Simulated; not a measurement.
The coordinates of a crystal:

```
Si W
1.0
     3.22904    0.00000    0.00000
     0.00000    3.22904    0.00000
     0.00000    0.00000    7.86686
Si W
4 2
Direct
  0.00000 0.00000 0.33453
  0.50000 0.50000 0.16547
  0.50000 0.50000 0.83453
  0.00000 0.00000 0.66547
  0.00000 0.00000 0.00000
  0.50000 0.50000 0.50000
```

What does this file describe?

Answer. The structure is one of Si₂W. It is body-centred tetragonal, space group I4/mmm (No. 139). The cell has 6 atoms, namely 4 Si, 2 W. Each W has ten Si at 2.63 Å. Some metal-metal contacts may not be counted. The bonds build a three-dimensional framework.

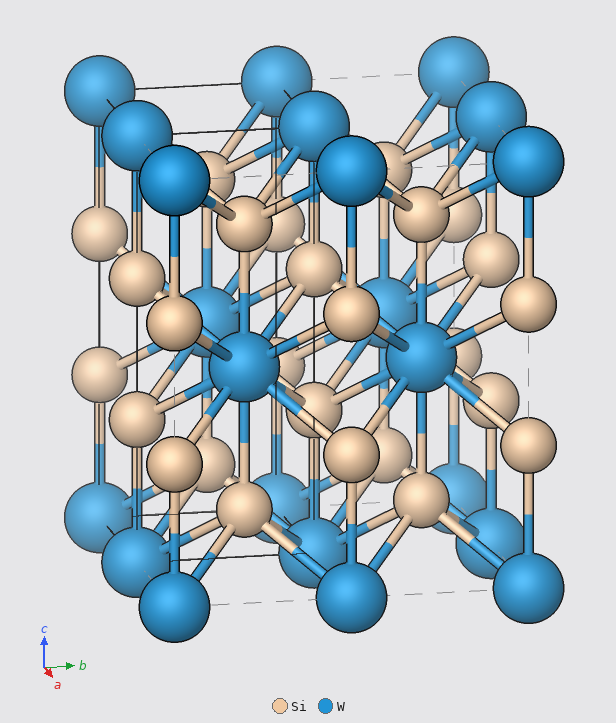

The image is a ball-and-stick drawing of a crystal, viewed slightly off an axis. 2×2×1 cells are drawn; the solid outline is the conventional unit cell.

Origin of the cell: a structure as deposited in the Crystallography Open Database. The picture shows the end point of a geometry optimisation with DFT PBE, scalar-relativistic, plane waves, PAW.

The PBE cell relaxation behind this (3 atoms in its input) needed 52 s of wall time on one thread of Intel Xeon 6975P-C (Granite Rapids), with a peak memory of 0.67 GiB. The host was shared, so the time is rough. The program was a development build.
